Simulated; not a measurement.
System: fluorite-type HfO2, space group Fm-3m, 3 atoms in the primitive cell, relaxed with r2SCAN; cubic a = 5.058 Å. Starting point: PBE, norm-conserving set, no spin polarisation, no spin-orbit coupling, 4×4×4 k mesh, 1240 eV cutoff, fixed occupations. Many-body step: G0W0 with empty bands 121, screening cutoff 140 eV and frequency treatment contour deformation.

In PBE the smallest gap over these k points is 3.83 eV, with direct gaps of 3.83 eV at X, 4.55 eV at Γ and 5.08 eV at W.

Question: What does G0W0 give?

Answer: Over the k points that were corrected, the smallest gap goes from 3.83 eV in PBE (direct at X) to 5.19 eV in G0W0 (direct at X), a change of +1.36 eV (+35 %). Counted from the valence top, the lowest empty level moves by +1.36 eV at X, +1.41 eV at Γ and +1.48 eV at W; over the 8 points that were corrected the shifts run from +1.36 to +1.49 eV: a spread of 0.13 eV on a mean of 1.44 eV, so one scissor shift describes this level well. The top filled level also moves against the valence top, by −0.21 eV at L. Down to 2.1 eV under the top, the filled levels drop by about 0.10 eV more for each eV of depth, so the valence band is stretched by about 10 %.

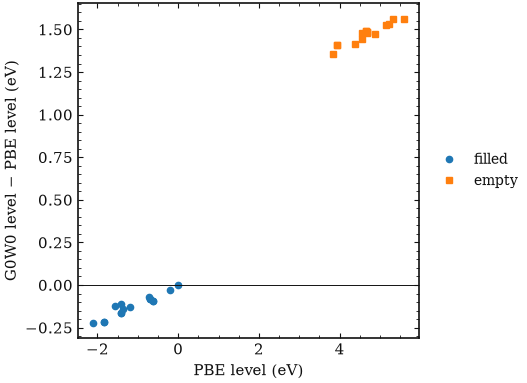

Change of each level from PBE to G0W0 against its PBE energy, both sets counted from their own valence top.

| k point | PBE direct gap (eV) | G0W0 direct gap (eV) |
| --- | --- | --- |
| X | 3.83 | 5.19 |
| Γ | 4.55 | 6.05 |
| W | 5.08 | 6.59 |

The k mesh is coarse (spacing up to 0.54 Å⁻¹), so the values aren't converged. Spin-orbit coupling is left out, which matters for Hf. The usual form of HfO2 is monoclinic (baddeleyite). Bands, cutoffs and mesh are finite, so these values aren't at the basis limit.

Time and hardware: the run behind this (3 atoms in its input) took 19 s of wall time on 2 threads of Arm Neoverse V1, with a peak memory of 0.4 GiB. Launch command: `dft run input.yaml --threads 2 --pin off --max-ram 3686MiB --backend cpu --events-out ev --progress --plain --runs-dir out`. The host was shared, and the program was a development build.
